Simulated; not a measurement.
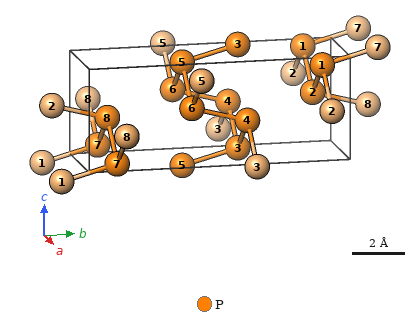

**Figure 1.** The starting structure (ball-and-stick view of the cell of the calculation, seen slightly off an axis; neighbours outside the cell are drawn fainter; atoms are numbered from 1 in the order of the input). Near neighbours in the crystal (not all of them lie inside the picture): P has 3 P at 2.24 to 2.29 Å.

**Geometry relaxation of P (part 1 of 2)**

The run: geometry relaxation of P (Cmce, 8 atoms in the cell). Method and program: DFT PBE+D3(BJ), scalar-relativistic, plane waves, PAW, no spin polarisation.

The structure derives from an entry of the Crystallography Open Database. It belongs to a series of runs on one base structure; here: biaxial strain in the a-b plane, c and atoms relaxed: +2.0 %. Figures and captions count atoms from 1; the log counts them from 0 in places.

## Input
```yaml
crystal:
  lattice:
    - [3.3889747593, 0.0, 0.0]
    - [0.0, 10.3953511178, 0.0]
    - [0.0, 0.0, 4.116859866]
  atoms:
    - { symbol: P, position: [0.0, 0.8936196575, 0.9280971986] }
    - { symbol: P, position: [0.5, 0.8936196575, 0.5719028014] }
    - { symbol: P, position: [0.5, 0.6063803425, 0.0719028014] }
    - { symbol: P, position: [0.0, 0.6063803425, 0.4280971986] }
    - { symbol: P, position: [0.5, 0.3936196575, 0.9280971986] }
    - { symbol: P, position: [0.0, 0.3936196575, 0.5719028014] }
    - { symbol: P, position: [0.0, 0.1063803425, 0.0719028014] }
    - { symbol: P, position: [0.5, 0.1063803425, 0.4280971986] }
basis:
  ecutwfc: 420
kpoints:
  mp_grid: { grid: [10, 4, 8] }
hamiltonian:
  xc: pbe
  dispersion: d3bj
scf:
  occupations: { method: gaussian, width: 0.1 }
output:
  forces: true
  stress: true
  eigenvalues: true
relax:
  adjacent_minimum: "off"
  f_tol: 0.008
  max_steps: 40
  cell: { stress_tol: 0.015, fix: [a, b, gamma] }
```

Run on 1 thread of Arm Neoverse V2, 112 GiB of memory available, shared host.

Command:
```bash
dft run input.yaml --threads 1 --pin off --max-ram 2560MiB --backend cpu --events-out ev --progress --plain --runs-dir out
```

## Log
```
Engine: dft, aarch64-unknown-linux-gnu
Pseudopotentials: kind: paw
Pseudopotential: P, paw, valence charge 5, recommended cutoff 420 eV (normal), P.paw
Functional definition: PBE
  parameter kappa = 0.804
  parameter beta = 0.06672455060314922
  exchange = pbe_x(kappa = kappa, mu = beta*pi^2/3)
  correlation = pbe_c(beta = beta)
Crystal: 8 atoms, lattice volume = 145.035 Å³
Basis set: ecut = 420 eV, 2833 PW (Γ), exchange–correlation on 48×144×60 points (8 copies of the dense FFT grid, shifted against one another)
Bands: 28, of which v1, the nominal top of the filled ones, is band 20 counted from 1 (19 counted from 0)
Symmetry: 16 space group operations
Space group: Cmce (ITA 64), of the structure as read, at distance tolerance 5.3e-5 Å
k-points: 90 of 320
Non-local potential: P, projectors of the file, l = 0: 2, l = 1: 2, l = 2: 2
PAW form: soft (Blöchl's): semilocal exchange-correlation on the pseudo side does not see the compensation charge
PAW one-centre angular grid: P, 110 points (default); XC on 64 Gauss nodes
Initial density: superposition of atomic densities (neutral atoms: chi_scale 0, normalization atom), corrected by the library's trained network
Initial wavefunctions: pseudopotential atomic-orbital guess
Functional: x = pbe(κ = 0.804, μ = 0.2195149727645171), c = pbe(β = 0.06672455060314922)
SCF iter   1: F=—  HF=-6048.257990 eV  |F-HF|=—  |Δ(HF+E_count)|=         —  Δρ=2.57e-3  dr2=6.68e-3  ethr=1.77e-3  ⟨swp⟩=9.0  Hψ=16544  notcnv=0
preconditioner: auto → Resta (q_TF=auto, 2.201 Å⁻¹)  ε∞=5.8  [insulator: Δε(μ)=0.133 eV  Ē_g=8.916 eV  σ=0.100 eV  W_gap=0.64  n_scr=22 (ndim 8)  ℏωp=19.5 eV  f_vac=0.000  D(μ)=0.32/eV (n_scr^D=2)  ε∞_Penn≈5.8]
SCF iter   2: F=—  HF=-6048.258557 eV  |F-HF|=—  |Δ(HF+E_count)|=   5.67e-4  Δρ=1.41e-3  dr2=2.17e-3  ethr=1.67e-5  ⟨swp⟩=2.5  Hψ=4915  notcnv=0  defer=3
SCF iter   3: F=—  HF=-6048.258704 eV  |F-HF|=—  |Δ(HF+E_count)|=   1.47e-4  Δρ=2.89e-4  dr2=1.98e-4  ethr=5.42e-6  ⟨swp⟩=2.0  Hψ=3527  notcnv=0  defer=3
SCF iter   4: F=—  HF=-6048.258683 eV  |F-HF|=—  |Δ(HF+E_count)|=   2.14e-5  Δρ=1.27e-4  dr2=2.69e-5  ethr=4.95e-7  ⟨swp⟩=2.4  Hψ=3599  notcnv=0  defer=3
SCF iter   5: F=—  HF=-6048.258683 eV  |F-HF|=—  |Δ(HF+E_count)|=   2.45e-7  Δρ=1.62e-5  dr2=2.70e-7  ethr=6.73e-8  ⟨swp⟩=2.2  Hψ=3759  notcnv=0  defer=3
SCF iter   6: F=-6048.258683 eV  HF=-6048.258683 eV  |F-HF|=8.78e-9  |Δ(HF+E_count)|=   2.42e-7  Δρ=2.83e-6  dr2=1.74e-8  ethr=2.50e-10  ⟨swp⟩=11.0  Hψ=14381  notcnv=0
SCF 1 converged in 6 iterations: F = -6048.258683 eV  dr2 = 1.74e-8
  greatest PAW one-centre occupation: 0.812 electrons in one spin orbital (limit 2), on the P atom at site 6 (counted from 0), in its partial waves of l = 0
relax step   1: F+E_penalty+E_count = -6048.25868334 eV  Δ(F+E_penalty+E_count) = +0.000e0 eV  max|allowed force component| = 2.904e-1 eV/Å  Δτ_max = 0.0000 Å  P = -2.562 GPa  Ω = 145.035 Å³  fix = [a, b, gamma]  reactions: a -3.269, b -4.043 GPa  (6 SCF iters, dr2 threshold 1.00e-7 eV, accepted)
Crystal: 8 atoms, lattice volume = 144.129 Å³
Basis set: ecut = 420 eV, 2817 PW (Γ), exchange–correlation on 48×144×60 points (8 copies of the dense FFT grid, shifted against one another)
Initial density: handed on by an earlier stage of this run
Initial wavefunctions: those handed on with the density
iter 1 solved again at ethr=2.88e-6 eV; its pass at ethr=3.10e-3 eV (dr2=1.15e-3 eV) is discarded
SCF iter   1: F=—  HF=-6048.280081 eV  |F-HF|=—  |Δ(HF+E_count)|=         —  Δρ=1.02e-3  dr2=1.47e-3  ethr=2.88e-6  ⟨swp⟩=3.1  Hψ=15959  notcnv=0
preconditioner: auto → Resta (q_TF=auto, 2.203 Å⁻¹)  ε∞=5.8  [insulator: Δε(μ)=0.128 eV  Ē_g=8.958 eV  σ=0.100 eV  W_gap=0.63  n_scr=22 (ndim 8)  ℏωp=19.6 eV  f_vac=0.000  D(μ)=0.29/eV (n_scr^D=0)  ε∞_Penn≈5.8]
SCF iter   2: F=—  HF=-6048.279855 eV  |F-HF|=—  |Δ(HF+E_count)|=   2.27e-4  Δρ=5.49e-4  dr2=3.25e-4  ethr=2.88e-6  ⟨swp⟩=2.3  Hψ=3781  notcnv=0
SCF iter   3: F=—  HF=-6048.279828 eV  |F-HF|=—  |Δ(HF+E_count)|=   2.68e-5  Δρ=7.82e-5  dr2=6.08e-6  ethr=8.12e-7  ⟨swp⟩=2.7  Hψ=4433  notcnv=0
SCF iter   4: F=-6048.279830 eV  HF=-6048.279829 eV  |F-HF|=1.02e-7  |Δ(HF+E_count)|=   1.69e-6  Δρ=1.02e-5  dr2=1.52e-7  ethr=2.00e-9  ⟨swp⟩=9.3  Hψ=13521  notcnv=0
SCF 2 converged in 4 iterations: F = -6048.279830 eV  dr2 = 1.52e-7
  greatest PAW one-centre occupation: 0.812 electrons in one spin orbital (limit 2), on the P atom at site 7 (counted from 0), in its partial waves of l = 0
relax step   2: F+E_penalty+E_count = -6048.27982954 eV  Δ(F+E_penalty+E_count) = -2.115e-2 eV  max|allowed force component| = 1.318e-1 eV/Å  Δτ_max = 0.0109 Å  P = -1.831 GPa  Ω = 144.129 Å³  energy of the carried Pulay correction = +1.281e-4 eV  fix = [a, b, gamma]  reactions: a -2.788, b -2.707 GPa  (4 SCF iters, dr2 threshold 8.00e-7 eV, accepted)
Crystal: 8 atoms, lattice volume = 143.766 Å³
iter 1 solved again at ethr=1.61e-6 eV; its pass at ethr=3.10e-3 eV (dr2=6.45e-4 eV) is discarded
SCF iter   1: F=—  HF=-6048.285107 eV  |F-HF|=—  |Δ(HF+E_count)|=         —  Δρ=8.65e-4  dr2=9.31e-4  ethr=1.61e-6  ⟨swp⟩=3.1  Hψ=15729  notcnv=0
preconditioner: auto → Resta (q_TF=auto, 2.204 Å⁻¹)  ε∞=5.8  [insulator: Δε(μ)=0.124 eV  Ē_g=8.979 eV  σ=0.100 eV  W_gap=0.61  n_scr=22 (ndim 8)  ℏωp=19.6 eV  f_vac=0.000  D(μ)=0.26/eV (n_scr^D=0)  ε∞_Penn≈5.8]
SCF iter   2: F=—  HF=-6048.284963 eV  |F-HF|=—  |Δ(HF+E_count)|=   1.44e-4  Δρ=4.67e-4  dr2=2.16e-4  ethr=1.61e-6  ⟨swp⟩=2.2  Hψ=3787  notcnv=0
SCF iter   3: F=—  HF=-6048.284948 eV  |F-HF|=—  |Δ(HF+E_count)|=   1.50e-5  Δρ=5.48e-5  dr2=2.74e-6  ethr=5.40e-7  ⟨swp⟩=2.6  Hψ=4436  notcnv=0
SCF iter   4: F=-6048.284949 eV  HF=-6048.284949 eV  |F-HF|=5.54e-8  |Δ(HF+E_count)|=   8.20e-7  Δρ=7.89e-6  dr2=8.41e-8  ethr=2.00e-9  ⟨swp⟩=8.5  Hψ=13123  notcnv=0
SCF 3 converged in 4 iterations: F = -6048.284949 eV  dr2 = 8.41e-8
relax step   3: F+E_penalty+E_count = -6048.28494868 eV  Δ(F+E_penalty+E_count) = -5.119e-3 eV  max|allowed force component| = 1.227e-2 eV/Å  Δτ_max = 0.0093 Å  P = -1.348 GPa  Ω = 143.766 Å³  energy of the carried Pulay correction = +1.797e-4 eV  fix = [a, b, gamma]  reactions: a -2.581, b -1.457 GPa  (4 SCF iters, dr2 threshold 8.00e-7 eV, accepted)
Crystal: 8 atoms, lattice volume = 143.786 Å³
iter 1 solved again at ethr=1.04e-8 eV; its pass at ethr=3.10e-3 eV (dr2=4.14e-6 eV) is discarded
SCF iter   1: F=—  HF=-6048.284980 eV  |F-HF|=—  |Δ(HF+E_count)|=         —  Δρ=7.33e-5  dr2=6.29e-6  ethr=1.04e-8  ⟨swp⟩=3.3  Hψ=15259  notcnv=0
preconditioner: auto → Resta (q_TF=auto, 2.204 Å⁻¹)  ε∞=5.8  [insulator: Δε(μ)=0.124 eV  Ē_g=8.977 eV  σ=0.100 eV  W_gap=0.61  n_scr=22 (ndim 8)  ℏωp=19.6 eV  f_vac=0.000  D(μ)=0.26/eV (n_scr^D=0)  ε∞_Penn≈5.8]
SCF iter   2: F=—  HF=-6048.284988 eV  |F-HF|=—  |Δ(HF+E_count)|=   7.81e-6  Δρ=3.95e-5  dr2=1.48e-6  ethr=1.04e-8  ⟨swp⟩=2.1  Hψ=3774  notcnv=0
SCF iter   3: F=—  HF=-6048.284987 eV  |F-HF|=—  |Δ(HF+E_count)|=   2.37e-7  Δρ=3.73e-6  dr2=1.00e-8  ethr=3.70e-9  ⟨swp⟩=2.7  Hψ=4530  notcnv=0
SCF iter   4: F=-6048.284987 eV  HF=-6048.284987 eV  |F-HF|=1.04e-10  |Δ(HF+E_count)|=   1.11e-9  Δρ=4.98e-7  dr2=2.22e-10  ethr=2.35e-11  ⟨swp⟩=6.1  Hψ=10557  notcnv=0
SCF 4 converged in 4 iterations: F = -6048.284987 eV  dr2 = 2.22e-10
relax step   4: F+E_penalty+E_count = -6048.28498734 eV  Δ(F+E_penalty+E_count) = -3.865e-5 eV  max|allowed force component| = 4.563e-4 eV/Å  Δτ_max = 0.0008 Å  P = -1.388 GPa  Ω = 143.786 Å³  energy of the carried Pulay correction = +1.768e-4 eV  fix = [a, b, gamma]  reactions: a -2.595, b -1.568 GPa  (4 SCF iters, dr2 threshold 9.41e-9 eV, accepted)
Initial wavefunctions: pseudopotential atomic-orbital guess (no wavefunctions were taken with the density)
iter 1 solved again at ethr=1.05e-6 eV; its pass at ethr=3.10e-3 eV (dr2=4.21e-4 eV) is discarded
SCF iter   1: F=—  HF=-6048.284825 eV  |F-HF|=—  |Δ(HF+E_count)|=         —  Δρ=7.55e-6  dr2=8.91e-9  ethr=1.05e-6  ⟨swp⟩=3.4  Hψ=23563  notcnv=0
eigensolver tolerance schedule: the retry pair's looser diagonalisation over-reported the residual by 47233.58 of it (diagonalisation noise at an unbounded share of the residual, at the tolerance the schedule requests for it); recorded, not acted on — ethr = c·dr2/N_el stays at c = 1.0e-1
SCF iter   2: F=—  HF=-6048.284833 eV  |F-HF|=—  |Δ(HF+E_count)|=   8.24e-6  Δρ=3.93e-6  dr2=2.30e-9  ethr=2.23e-11  ⟨swp⟩=4.6  Hψ=7292  notcnv=0
SCF iter   3: F=—  HF=-6048.284833 eV  |F-HF|=—  |Δ(HF+E_count)|=   1.99e-8  Δρ=9.99e-7  dr2=1.65e-10  ethr=5.75e-12  ⟨swp⟩=2.0  Hψ=4341  notcnv=0
SCF iter   4: F=-6048.284833 eV  HF=-6048.284833 eV  |F-HF|=5.46e-12  |Δ(HF+E_count)|=   1.42e-9  Δρ=9.93e-8  dr2=6.49e-12  ethr=1.00e-12  ⟨swp⟩=8.7  Hψ=16500  notcnv=0
SCF 5 converged in 4 iterations: F = -6048.284833 eV  dr2 = 6.49e-12
relax step   5: F+E_penalty+E_count = -6048.28483284 eV  Δ(F+E_penalty+E_count) = +1.545e-4 eV  max|allowed force component| = 4.457e-4 eV/Å  Δτ_max = 0.0000 Å  P = -1.390 GPa  Ω = 143.786 Å³  fix = [a, b, gamma]  reactions: a -2.595, b -1.570 GPa  stress off target by 5.41e-3 GPa on what of the cell is left free  SCF on the basis re-selected at this cell (its energy is not comparable with the rows above)  (4 SCF iters)
```

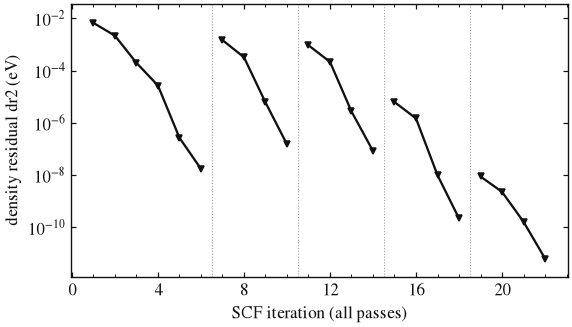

**Figure 2.** Convergence of the self-consistent field: density residual dr2 against the SCF iteration. The dotted lines part the SCF passes of the relaxation: geometry steps, rejected trials and re-solves on a re-selected basis. The 5 passes take 4 to 6 iterations each, 22 in all.

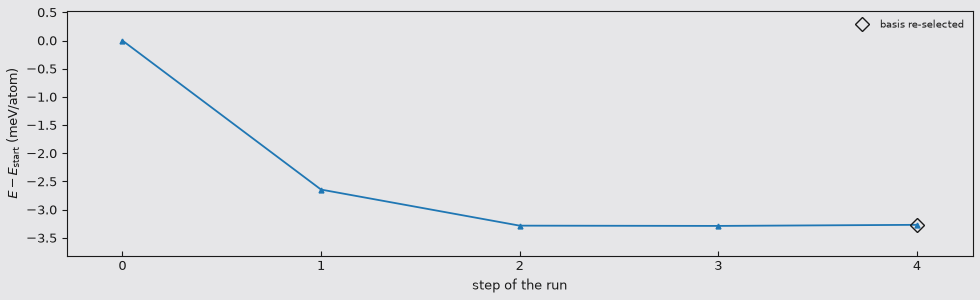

**Figure 3.** Progress of the relaxation, step by step (the first geometry is step 0 here and step 1 in the log).
